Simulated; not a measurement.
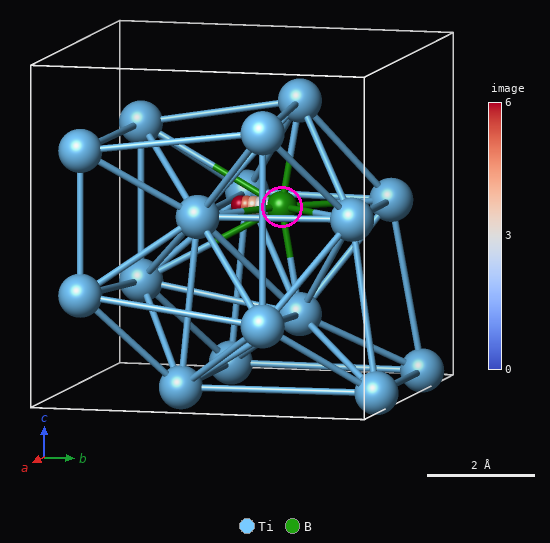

NEB run on a defect cell of composition Ti$_{16}$B (17 atoms in the cell). Images are numbered from 0 (start) to 6 (end). The start is drawn whole; smaller spheres mark the moving atoms (B) in the later images, joined by lines and coloured by the number of the image. A ball-and-stick model of the simulation cell (origin moved), seen slightly off an axis. The moving atom is ringed, with any periodic copies. Bonds to atoms that aren't drawn are left out.

Method: DFT PBE, scalar-relativistic, plane waves, PAW.

Input file:
```yaml
crystal:
  lattice:
    - [6.5110110536, 0.0, 0.0]
    - [0.0, 6.5110110536, 0.0]
    - [0.0, 0.0, 6.5110110536]
  atoms:
    - { symbol: Ti, position: [-0.0265358505, 0.00904585, 0.0008934384] }
    - { symbol: Ti, position: [0.5264578914, 0.0088324655, -0.0005725015] }
    - { symbol: Ti, position: [0.0301032682, 0.4561661945, 0.0002434978] }
    - { symbol: Ti, position: [-0.0296970571, -0.0406250494, 0.4993747545] }
    - { symbol: Ti, position: [0.2500019948, 0.2411675345, 0.3117746497] }
    - { symbol: Ti, position: [0.4698331957, 0.4563872719, -0.0003792316] }
    - { symbol: Ti, position: [0.5294821843, -0.0407710911, 0.500505274] }
    - { symbol: Ti, position: [0.7494117241, 0.2629979701, 0.2822891587] }
    - { symbol: Ti, position: [-0.0063670901, 0.5390902728, 0.4997565022] }
    - { symbol: Ti, position: [0.2503075035, 0.7649360291, 0.2309024505] }
    - { symbol: Ti, position: [0.2499980052, 0.241125695, 0.6875722398] }
    - { symbol: Ti, position: [0.5062303217, 0.5391980664, 0.5007140006] }
    - { symbol: Ti, position: [0.7491423524, 0.7163853135, 0.2115597345] }
    - { symbol: Ti, position: [0.7501636065, 0.2630176126, 0.7180088498] }
    - { symbol: Ti, position: [0.2494024293, 0.7653992543, 0.7692602635] }
    - { symbol: Ti, position: [0.7510735777, 0.7168557186, 0.7886668219] }
    - { symbol: B, position: [0.2500684052, 0.1867009204, -0.0003431374] }
basis:
  ecutwfc: 420
  xc_grid: 2
kpoints:
  mp_grid: { grid: [4, 4, 4], shift: [0.5, 0.5, 0.5] }
hamiltonian:
  xc: pbe
scf:
  occupations: { method: gaussian, width: 0.1 }
output:
  forces: true
neb:
  images: 5
  f_tol: 0.05
  max_iterations: 70
  order_check: false
  final_atoms:
    - { symbol: Ti, position: [-0.0624277602, 0.008874305, -1.9948e-06] }
    - { symbol: Ti, position: [0.5617746497, 0.0088324655, 1.9948e-06] }
    - { symbol: Ti, position: [0.0192602635, 0.4846007457, -0.0005975707] }
    - { symbol: Ti, position: [-0.0319911502, -0.0130176126, 0.5001636065] }
    - { symbol: Ti, position: [0.2494274985, 0.2411675345, 0.2764578914] }
    - { symbol: Ti, position: [0.4809024505, 0.4850639709, 0.0003075035] }
    - { symbol: Ti, position: [0.5322891587, -0.0129979701, 0.4994117241] }
    - { symbol: Ti, position: [0.750505274, 0.2907710911, 0.2794821843] }
    - { symbol: Ti, position: [0.0386668219, 0.5331442814, 0.5010735777] }
    - { symbol: Ti, position: [0.2496207684, 0.7936127281, 0.2198331957] }
    - { symbol: Ti, position: [0.2508934384, 0.24095415, 0.7234641495] }
    - { symbol: Ti, position: [0.4615597345, 0.5336146865, 0.4991423524] }
    - { symbol: Ti, position: [0.7507140006, 0.7108019336, 0.2562303217] }
    - { symbol: Ti, position: [0.7493747545, 0.2906250494, 0.7203029429] }
    - { symbol: Ti, position: [0.2502434978, 0.7938338055, 0.7801032682] }
    - { symbol: Ti, position: [0.7497565022, 0.7109097272, 0.7436329099] }
    - { symbol: B, position: [0.2496568626, 0.0632990796, 6.84052e-05] }
```

Launched with:
```bash
dft run input.yaml --threads 4 --pin off --max-ram 10240MiB --backend cpu --events-out ev --progress --plain --runs-dir out
```

What moves, how far, and at what cost in energy?

Answer. The B atom travels furthest, 0.80 Å from end to end, along −b, on a straight line. At the highest image its nearest neighbour (Ti) is 2.09 Å away, against 2.06 Å at the start, and the surrounding atoms stand up to 0.07 Å off the mean of their end positions. The barrier is about 0.094 eV in both directions, with image 3 at the top; the ends have the same energy. The band converged in 3 iterations, with a climbing image at the top.

Limits of the set-up: the periodic images lie only 6.5 Å apart, so the values are limited by the cell's size.

Cost: 10 min on 4 threads of AMD EPYC 7R43 64-Core Processor (Zen 3) (shared host), peak memory 4.2 GiB.
